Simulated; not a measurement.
## Electronic structure of Eu in real space

```yaml
crystal:
  lattice:
    - [3.99413, 0.00000, 0.00000]
    - [0.00000, 6.95942, 0.00000]
    - [0.00000, 0.00000, 6.34073]
  atoms:
    - { symbol: Eu, position: [0.00000, 0.16313, 0.25000] }
    - { symbol: Eu, position: [0.50000, 0.66313, 0.25000] }
    - { symbol: Eu, position: [0.00000, 0.83687, 0.75000] }
    - { symbol: Eu, position: [0.50000, 0.33687, 0.75000] }
```

Space group Cmcm; a cell that goes back to a database of computed crystals (as listed there, or changed since), not necessarily the ambient phase; no Hubbard U on the f states and no spin–orbit coupling; spin-polarised.

These are results of DFT, PBE, PAW with the program's default frozen-core files, scalar-relativistic, not measurements.

The density is the valence pseudo-density of a PAW calculation; it isn't the true density close to the nuclei.

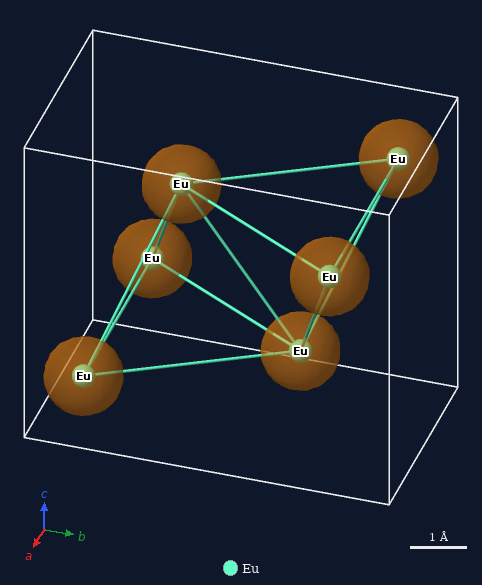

Figure 1. Isosurfaces of the magnetisation density (up minus down) at +0.8 (orange) and −0.8 e/Å³ (purple), seen at an oblique angle. Sticks mark near contacts.

Question: Which atoms carry the moments, and with what signs?

Answer: The largest spin moments sit on Eu: +7.2 μB (×4) in one cell of 4 atoms: parallel moments (a ferromagnetic arrangement) in this solution. The cell of the calculation (2 atoms) carries 15.1 μB of net spin moment. Only one sign reaches the isovalue.

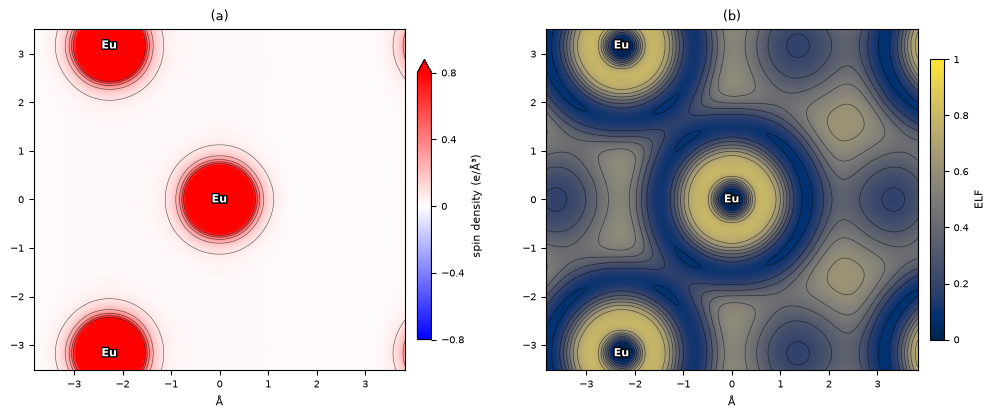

Figure 2. (a) spin density; (b) electron localisation function on the (100) plane of the conventional cell.

Question: What do the fields say about this system?

Answer:
- The plane passes through Eu nuclei.
- Eu–Eu (3.90 Å): the ELF is about 0.15 at the midpoint; no localised pair shows between them.
- The features right at Eu lie inside the PAW spheres, where the map follows smoothed inner orbitals and isn't to be read closely.

Question: Metal or insulator at this level of theory?

Answer: It is metallic or semimetallic at this level of theory: no gap opens.

The run behind this (2 atoms in its input) took 64 s of wall time on 2 threads of Arm Neoverse N1, with a peak memory of 0.72 GiB. The command was `dft run input.yaml --threads 2 --pin off --max-ram 5120MiB --backend cpu --events-out ev --progress --plain --runs-dir out`. The host was shared with other jobs. The program was a development build.
